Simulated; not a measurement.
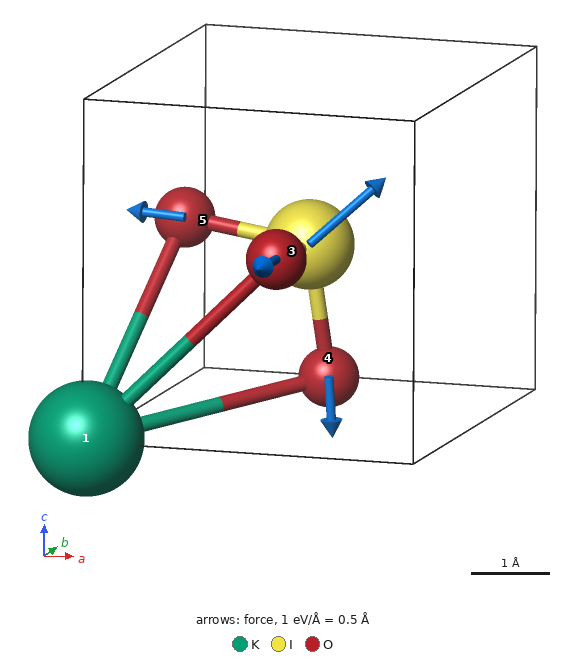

Starting geometry of solid KIO3 (set up in R3m) with the computed forces as blue arrows. A ball-and-stick model of the cell of the calculation, seen slightly off an axis.

Case: the database's cell, atoms relaxed.

Computed with DFT PBE, scalar-relativistic, plane waves, PAW.

The input:
```yaml
crystal:
  lattice:
    - [3.1697989933, 1.830084302, 2.6414]
    - [-3.1697989933, 1.830084302, 2.6414]
    - [0.0, -3.6601686041, 2.6414]
  atoms:
    - { symbol: K, position: [0.0093, 0.0093, 0.0093] }
    - { symbol: I, position: [0.5, 0.5, 0.5] }
    - { symbol: O, position: [0.5442, 0.1072, 0.5442] }
    - { symbol: O, position: [0.5442, 0.5442, 0.1072] }
    - { symbol: O, position: [0.1072, 0.5442, 0.5442] }
basis:
  ecutwfc: 420
kpoints:
  mp_grid: { grid: [6, 6, 6] }
hamiltonian:
  xc: pbe
scf:
  occupations: { method: gaussian, width: 0.02 }
output:
  forces: true
  stress: true
  eigenvalues: true
relax:
  adjacent_minimum: "off"
  f_tol: 0.01
  max_steps: 40
```

Run as
```bash
dft run input.yaml --threads 1 --pin off --max-ram 2560MiB --backend cpu --events-out ev --progress --plain --runs-dir out
```

### Is this structure relaxed? If not, where do the atoms go?

It isn't relaxed: the largest force vector, on I2, is 2.68 eV/Å. The final displacements follow the starting forces only in part (cosine between the two patterns 0.82). Over 3 accepted moves (4 points after the start) the energy falls by 0.130 eV per cell of the calculation. Largest force component: 2.7 eV/Å at the start, 0.002 eV/Å at the end. 1 step only repeated the SCF at the same geometry. The atom that moves furthest is I2 (0.051 Å along [1 1 1]). By element the largest moves are I 0.051 Å, K 0.043 Å, O 0.030 Å. The lattice vectors keep their values. Some distances before and after: I2–O3 1.790 → 1.842 Å, K1–O3 3.013 → 2.963 Å, K1–O3 (another image) 3.474 → 3.524 Å. The space group stays R3m (No. 160).

The PBE relaxation behind this (5 atoms in its input) took 31 s of wall time on one thread of Arm Neoverse V2, with a peak memory of 0.35 GiB. The host was shared, and the program was a development build.
